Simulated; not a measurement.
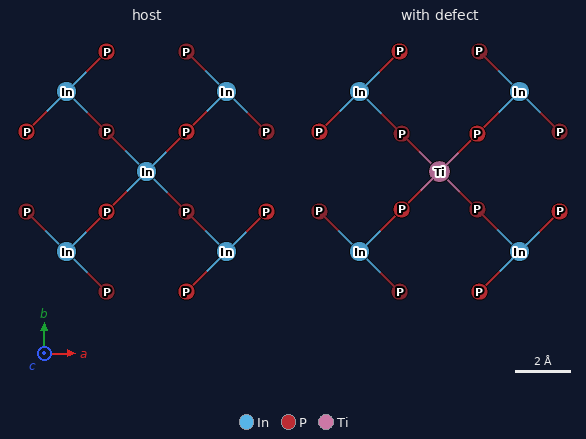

Left: perfect InP. Right: the same region with one point defect, after relaxing the atoms in a supercell of 54 sites. A ball-and-stick model of the atoms within 5.4 Å of one point, in a slice 5.0 Å thick across the line of sight, seen along the c axis.

The calculation used DFT, PBE, plane-wave PAW, default files, scalar-relativistic. Set-up: plane-wave cutoff 420 eV; k-point mesh 2 × 2 × 2; occupations fermi dirac; smearing width 0.01 eV; no spin polarisation. A uniform background neutralises the charged cell. The axes drawn are those of the host's conventional cell.

What kind of defect was made?

An indium atom is replaced by titanium.

The charge state of the cell is +1.

How does the lattice respond?

In the host the In atom has 4 P at 2.54 Å; the Ti atom ends with 4 P at 2.40 Å. Of the host's atoms, a phosphorus atom moves furthest from its site, by 0.14 Å. Relaxing the atoms from the host's sites lowers the energy by 0.43 eV.

Limits of the set-up: the cell is charged, on a uniform background, and energies carry no finite-size correction.

Cost: the run behind this (54 atoms in its input) took 3 min of wall time on 4 threads of Arm Neoverse V1, with a peak memory of 6.3 GiB. Launch command: `dft run input.yaml --threads 4 --pin off --max-ram 8192MiB --backend cpu --events-out ev --progress --plain --runs-dir out`. The machine was shared, and the program was a development build.
